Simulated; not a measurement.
A series of calculations on CaHg

**1. Relaxation**

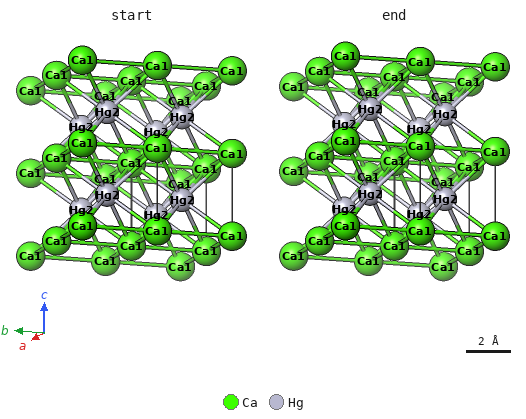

The structure of a crystal of CaHg (set up in P4/mmm) before (left) and after (right) a relaxation, at one scale.

Style: ball-and-stick. Shown: the cell of the calculation, repeated 2 × 2 × 2 with one cell outlined, from a free direction.

Case: biaxial strain in the a-b plane of -4.0 %; c and atoms relaxed.

The calculation used DFT PBE, scalar-relativistic, plane waves, PAW.

Input file:
```yaml
crystal:
  lattice:
    - [3.6475245379, 0.0, 0.0]
    - [0.0, 3.6475245379, 0.0]
    - [0.0, 0.0, 3.8906928404]
  atoms:
    - { symbol: Ca, position: [0.0, 0.0, 0.0] }
    - { symbol: Hg, position: [0.5, 0.5, 0.5] }
basis:
  ecutwfc: 420
kpoints:
  mp_grid: { grid: [12, 12, 12] }
hamiltonian:
  xc: pbe
scf:
  occupations: { method: gaussian, width: 0.1 }
output:
  forces: true
  stress: true
  eigenvalues: true
relax:
  adjacent_minimum: "off"
  f_tol: 0.008
  max_steps: 40
  cell: { stress_tol: 0.05, fix: [a, b, gamma] }
```

**Summarise the run.**

No atom moves by more than 0.005 Å relative to the cell. Cell: a = b unchanged at 3.648 Å, c 3.891 → 3.985 Å (+2.4 %). Volume +2.4 %. Near-neighbour distances that change, for instance: Ca1–Hg2 3.231 → 3.259 Å. The space group stays P4/mmm (No. 123). The energy falls by 2.8 meV per atom in 2 accepted moves (3 points after the start). All forces vanish by symmetry, so only the cell relaxes. Pressure: 2.40 GPa at the start and 1.35 GPa at the end. The SCF was repeated once at an unchanged geometry on a basis and grid sized afresh for the cell, which shifted the energy by 0.1 meV per atom at most.

**2. Relaxation**

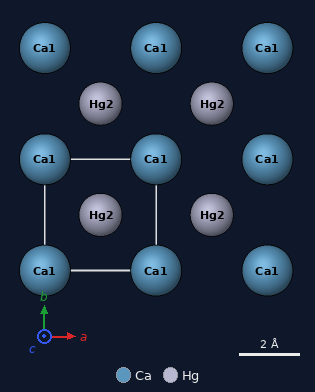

This is the input geometry for a relaxation of a crystal of CaHg (set up in Pm-3m). Style: spheres-only. Shown: the cell of the calculation, repeated 2 × 2 × 1 with one cell outlined, along the c axis.

Theory: DFT PBE, scalar-relativistic, plane waves, PAW.

Input
```yaml
crystal:
  lattice:
    - [3.75465468, 0.0, 0.0]
    - [0.0, 3.75465468, 0.0]
    - [0.0, 0.0, 3.75465468]
  atoms:
    - { symbol: Ca, position: [0.0, 0.0, 0.0] }
    - { symbol: Hg, position: [0.5, 0.5, 0.5] }
basis:
  ecutwfc: 420
kpoints:
  mp_grid: { grid: [12, 12, 12] }
hamiltonian:
  xc: pbe
scf:
  occupations: { method: gaussian, width: 0.1 }
output:
  forces: true
  stress: true
  eigenvalues: true
relax:
  adjacent_minimum: "off"
  f_tol: 0.005
  max_steps: 80
  cell: { stress_tol: 0.05 }
```

Where does the relaxation end?

Answer. Over 2 accepted moves (3 points after the start) the energy falls by 4.0 meV per atom. All forces vanish by symmetry, so only the cell relaxes. Pressure: 1.38 GPa at the start and 0.01 GPa at the end. The SCF was repeated once at an unchanged geometry on a basis and grid sized afresh for the cell, which shifted the energy by 0.2 meV per atom at most. No atom moves by more than 0.005 Å relative to the cell. The drawn cell changes as follows: a = b = c 3.755 → 3.800 Å (+1.2 %); the volume changes by +3.6 %. Some distances before and after: Ca1–Hg2 3.252 → 3.290 Å. The space group stays Pm-3m (No. 221).

After the run, drawn alike:

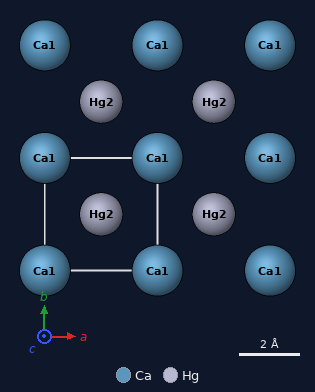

**3. A change**

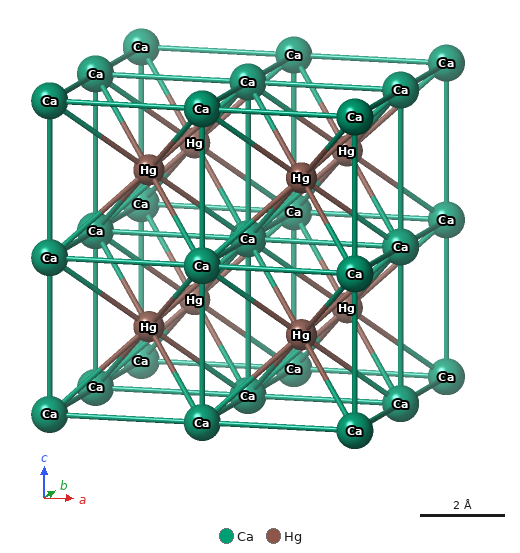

This is a crystal of CaHg (set up in Pm-3m). Style: ball-and-stick. Shown: the cell of the calculation, repeated 2 × 2 × 2 with one cell outlined, slightly off an axis.

All numbers below come from DFT PBE, scalar-relativistic, plane waves, PAW. Settings: plane-wave cutoff 420 eV; k-point mesh 12 × 12 × 12; occupations gaussian; smearing width 0.1 eV; no spin polarisation.

The variant: Biaxial strain in the a–b plane, +6.0 %, is applied. The c axis and the atoms are relaxed.

> Predict the response.

It costs 32.6 meV per atom. The pressure goes from 0.0 to −2.2 GPa. The principal stresses (compression positive) are 0.0 GPa along c and −3.2 GPa across it. The drawn cell changes as follows: a = b 3.800 → 4.027 Å (+6.0 %), c 3.800 → 3.645 Å (−4.1 %); the volume changes by +7.8 %. The atoms keep their places relative to the cell (all moves are under 0.005 Å). Near-neighbour distances before and after: Ca–Ca 3.800 → 3.645 to 4.027 Å, Ca–Hg 3.290 → 3.381 Å. The space group (tolerance 0.01 Å) goes from Pm-3m (No. 221) to P4/mmm (No. 123).

Drawn alike, the variant:

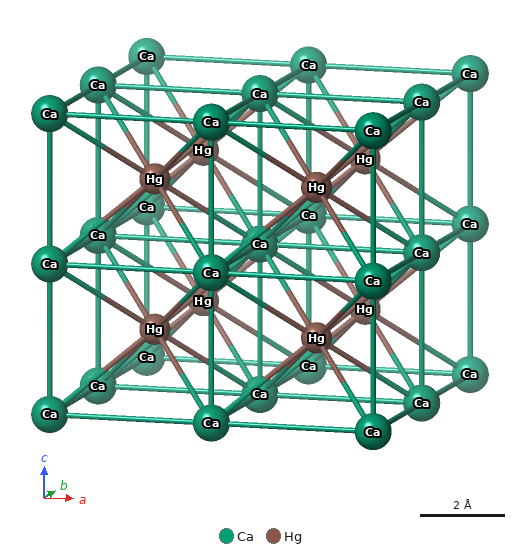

Wall time of the runs with 2 atoms in the input, where recorded: PBE single point, 4.4 s on one thread; PBE cell relaxation (3 runs), 10 to 42 s each on 1 to 2 threads. They ran on Arm Neoverse V1 (where recorded). This isn't a like-for-like benchmark. Some hosts were shared, and the program was a development build.
